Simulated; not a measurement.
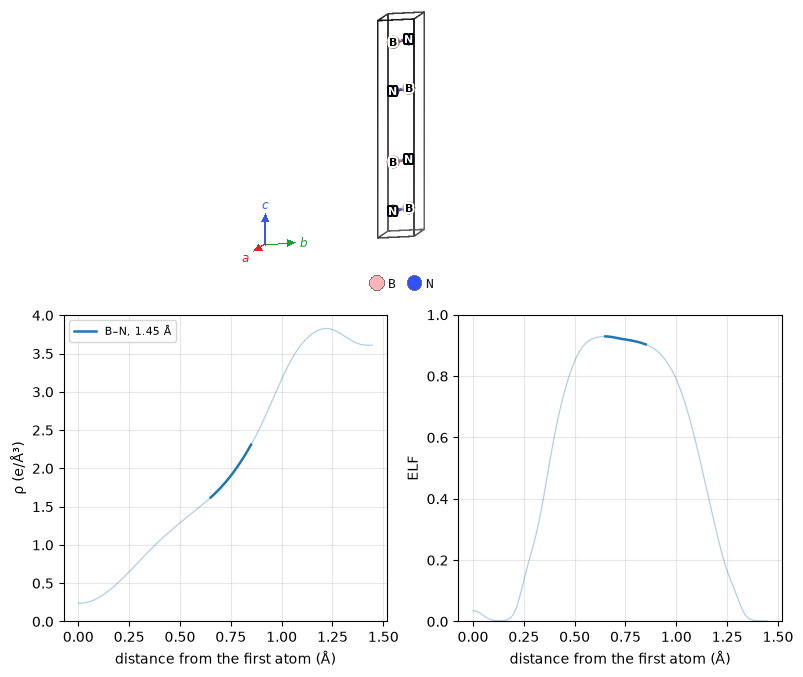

*BN. Valence charge density (pseudo) and electron localisation function along straight lines between neighbouring atoms. Thin, pale parts lie inside the atomic spheres. The structure is drawn too.*

Space group P-3m1.

These are results of an electronic-structure code, DFT PBE+D3(BJ), scalar-relativistic, plane waves, PAW, not measurements.

Core electrons are frozen (PAW), and the valence fields are smoothed inside the atomic spheres.

### What can be read from the curves?

B–N (1.45 Å): ρ at the midpoint is about 1.8 e/Å³; the ELF peaks at about 0.95 between the atoms; a polar covalent bond.

Run time: the PBE+D3(BJ) single point behind this needed 0.95 s (wall time) on 2 threads of AMD EPYC 9R45 (Zen 5). Shared host; development build.
